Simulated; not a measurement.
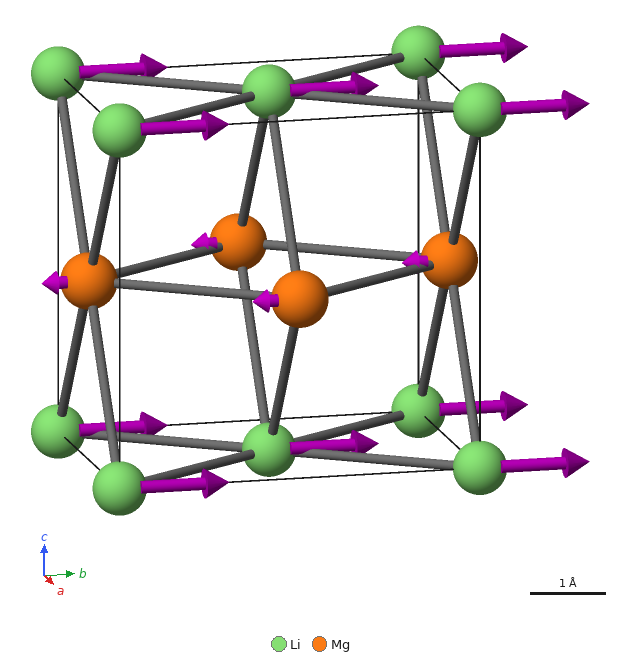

The lowest optical mode of crystalline LiMg, space group Cmmm (No. 65), at the zone centre. The purple arrows give the relative displacements of the atoms. Style: ball-and-stick. Shown: the conventional cell (2 times the calculation's cell), slightly off an axis. Lengths and directions refer to the drawn axes.

All numbers below come from DFT r2SCAN, scalar-relativistic, plane waves, PAW.

Input file:
```yaml
crystal:
  lattice:
    - [1.7134000108, -2.4938910088, 0.0]
    - [1.7134000108, 2.4938910088, 0.0]
    - [0.0, 0.0, 4.9431202111]
  atoms:
    - { symbol: Li, position: [0.0, 0.0, 0.0] }
    - { symbol: Mg, position: [0.5, 0.5, 0.5] }
basis:
  ecutwfc: 500
kpoints:
  mp_grid: { grid: [14, 14, 10] }
hamiltonian:
  xc: r2scan
scf:
  occupations: { method: fermi_dirac, width: 0.15 }
output:
  eigenvalues: true
phonons:
  method: dfpt
  eigenvectors: true
```

The frequencies depend somewhat on the k-mesh and the smearing.

**Is this crystal at a minimum with respect to the drawn distortion?**

Yes: this softest mode has a real frequency, and so have all others here. That speaks for this wave vector alone: the rest of the zone isn't judged here. This is the B₂u mode at 77 cm⁻¹, the lowest optical level, infrared-active by symmetry. The Li sublattice moves against the Mg sublattice, along b; the kinetic energy is shared as Li 78 %, Mg 22 %. In this calculation the crystal has no gap, so free carriers would screen its infrared response.

Cost: the r2SCAN phonon run behind this needed 6.4 min of wall time on one thread (processor not recorded). The program was a development build.
